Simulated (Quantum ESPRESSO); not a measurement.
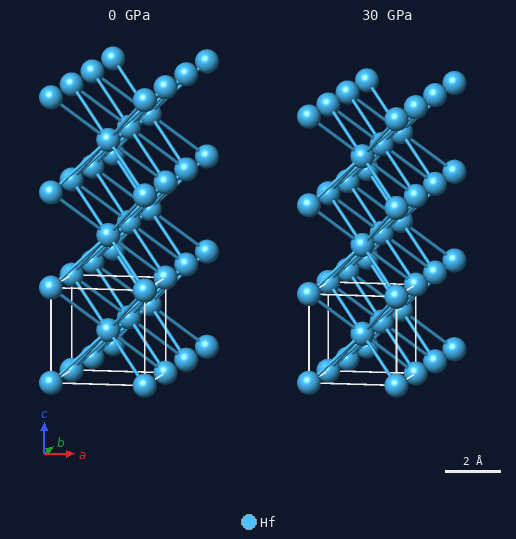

Crystalline Hf (set up in Im-3m), relaxed (cell and atoms) at several target pressures. The picture shows the first and the last member. Style: ball-and-stick. Shown: the conventional cell (2 times the calculation's cell), repeated 1 × 3 × 3 with one cell outlined, slightly off an axis. Lengths and directions refer to the drawn axes.

Computed with Quantum ESPRESSO 7.5: PBEsol, GBRV 1.5 PBEsol. Settings: plane-wave cutoff 707.5 eV; k-point mesh 10 × 10 × 10; occupations fermi-dirac; smearing width 0.05 eV; no spin polarisation.

| pressure (GPa) | volume (Å³/atom) | a (Å) |
| --- | --- | --- |
| 0 | 21.416 | 3.499 |
| 2 | 21.029 | 3.478 |
| 5 | 20.495 | 3.448 |
| 10 | 19.696 | 3.403 |
| 20 | ? | ? |
| 30 | 17.367 | 3.263 |

One row is withheld. What does the calculation give there?

Answer. Murnaghan's form V = V₀(1 + B′P/B₀)^(−1/B′), with V₀ = 21.416 Å³ from the row at zero pressure, fits the other rows with B₀ = 107 GPa and B′ = 2.67 (largest miss 0.006 Å³). At 20 GPa it gives 21.416 × (1 + 2.67 × 20/107)^(−1/2.67) = 18.403 Å³ per atom. The calculation gives 18.349 Å³/atom (a = 3.323 Å). The estimate is 0.054 Å³/atom too high. From the first member to the last: Hf–Hf 3.499 → 3.263 Å, Hf–Hf 3.030 → 2.826 Å.

The whole series:

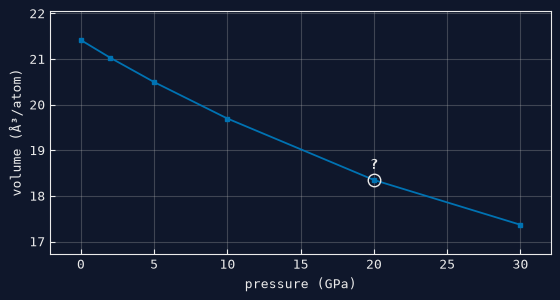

Each member starts from this one structure; whether another phase lies lower wasn't checked.

Time and hardware: 6 timed runs behind this (PBEsol cell relaxation) took 37 to 39 s of wall time each (median 38 s), on 2 MPI ranks of Arm Neoverse V1. Launch command: `OMP_NUM_THREADS=1 mpirun -n 2 pw.x -nk 2 -in pw.in > pw.out`. The hosts were shared, so the times are rough.
